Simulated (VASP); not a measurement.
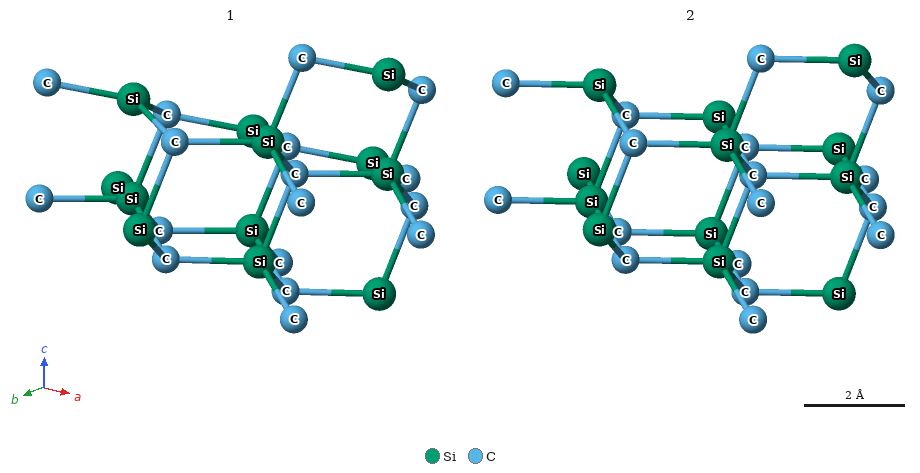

Two geometries of a slab of composition SiC, drawn at one scale. One is the start of a relaxation, the other its converged end. The picture is a ball-and-stick view of the atoms within 5.0 Å of the atom that moves most (axes of the 2 × 2 repeat of the cell, outlined in the plane, without the vacuum (origin shifted)), seen from a free direction.

Computed with Kohn-Sham DFT of a periodic cell, PBEsol, VASP PAW PBE potentials, recommended in VASP 6.6.1. (plane-wave cutoff 520 eV; k-point mesh 9 × 6 × 1; occupations gaussian; smearing width 0.03 eV; no spin polarisation)

> Which of the two is the end point?

Structure 1 is the relaxed one. The run lets the atoms move in a fixed cell. The largest moves relative to the structure's centre, 0.31 Å, are those of Si atoms. By element the largest moves are Si 0.31 Å, C 0.05 Å. The cell doesn't change. Among the contacts that change: C–Si 1.887 → 1.779 Å, C–Si 1.887 → 1.929 Å, C–Si 1.887 → 1.846 Å, C–Si 1.887 → 1.874 Å. Among the angles between lasting bonds that change: Si–C–Si 109.5° → 98.2°, Si–C–Si 109.5° → 120.1°, C–Si–C 109.5° → 120.1°. After 21 geometry steps the energy has fallen by 1.282 eV per cell of the calculation. Largest force component: 2.8 eV/Å at the start, 0.018 eV/Å at the end. It ran on 1 × NVIDIA H100 80GB with 1 thread of AMD EPYC 7R13 Processor (Zen 3), on a shared host.

Run time: the PBEsol relaxation behind this (18 atoms in its input) took 42 min on one NVIDIA H100 GPU, with one MPI rank of AMD EPYC 7R13 (Zen 3). The command was `mpirun -np 1 vasp_std > vasp.out`. The machine and GPU were shared with other jobs.
